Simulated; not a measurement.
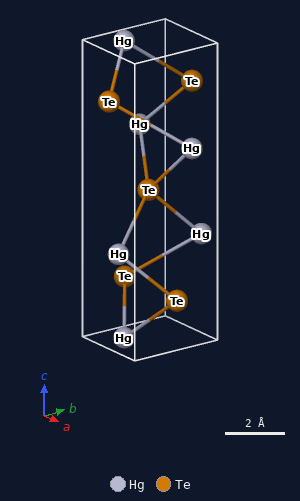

Phonons of a crystal of HgTe, space group P3₁21 (No. 152), at the zone centre. A ball-and-stick model of the cell of the calculation, seen slightly off an axis.

Theory: DFT r2SCAN, scalar-relativistic, plane waves, PAW. (plane-wave cutoff 500 eV; k-point mesh 6 × 6 × 4; occupations gaussian; smearing width 0.05 eV; no spin polarisation)

Frequencies are those without the non-analytic (LO–TO) term.

Give the spectrum at this point.

The calculation's cell holds 6 atoms, so there are 15 optical modes, in 10 levels. The optical modes span 3A₂ + 2A₁ + 5E. No level is unstable.

```json
{"level": "1", "symmetry": "A₂", "frequency (cm⁻¹)": "21", "activity": "infrared-active"}
{"level": "2", "symmetry": "A₁", "frequency (cm⁻¹)": "31", "activity": "Raman-active"}
{"level": "3", "symmetry": "E", "frequency (cm⁻¹)": "32", "activity": "infrared- and Raman-active"}
{"level": "4", "symmetry": "E", "frequency (cm⁻¹)": "52", "activity": "infrared- and Raman-active"}
{"level": "5", "symmetry": "A₂", "frequency (cm⁻¹)": "54", "activity": "infrared-active"}
{"level": "6", "symmetry": "E", "frequency (cm⁻¹)": "60", "activity": "infrared- and Raman-active"}
{"level": "7", "symmetry": "A₁", "frequency (cm⁻¹)": "111", "activity": "Raman-active"}
{"level": "8", "symmetry": "E", "frequency (cm⁻¹)": "123", "activity": "infrared- and Raman-active"}
{"level": "9", "symmetry": "E", "frequency (cm⁻¹)": "172", "activity": "infrared- and Raman-active"}
{"level": "10", "symmetry": "A₂", "frequency (cm⁻¹)": "177", "activity": "infrared-active"}
```

The displacement patterns (one member of each degenerate set), 6 of the levels:

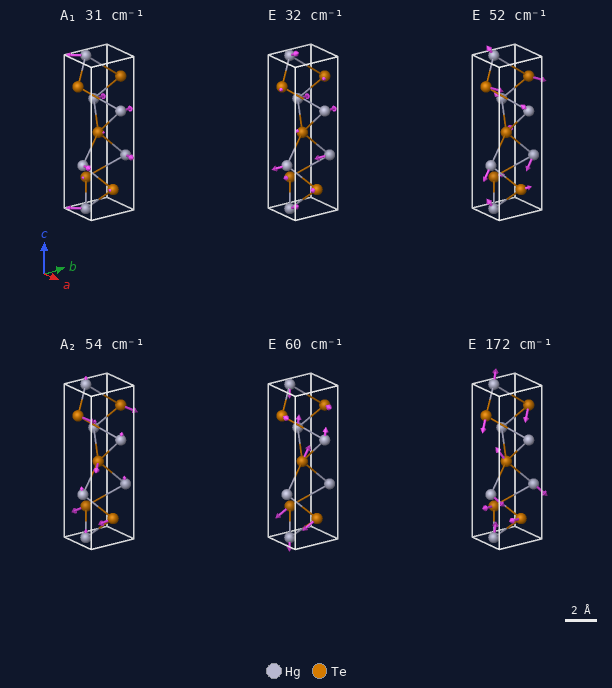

Cost: the r2SCAN phonon run behind this needed 12 min of wall time on 2 threads of Intel Xeon at 2.5 GHz (Skylake/Cascade Lake), with a peak memory of 1.7 GiB. Launch command: `dft run input.yaml --threads 2 --pin off --max-ram 5120MiB --backend cpu --events-out ev --progress --plain --runs-dir out`. The host was shared, and the program was a development build.
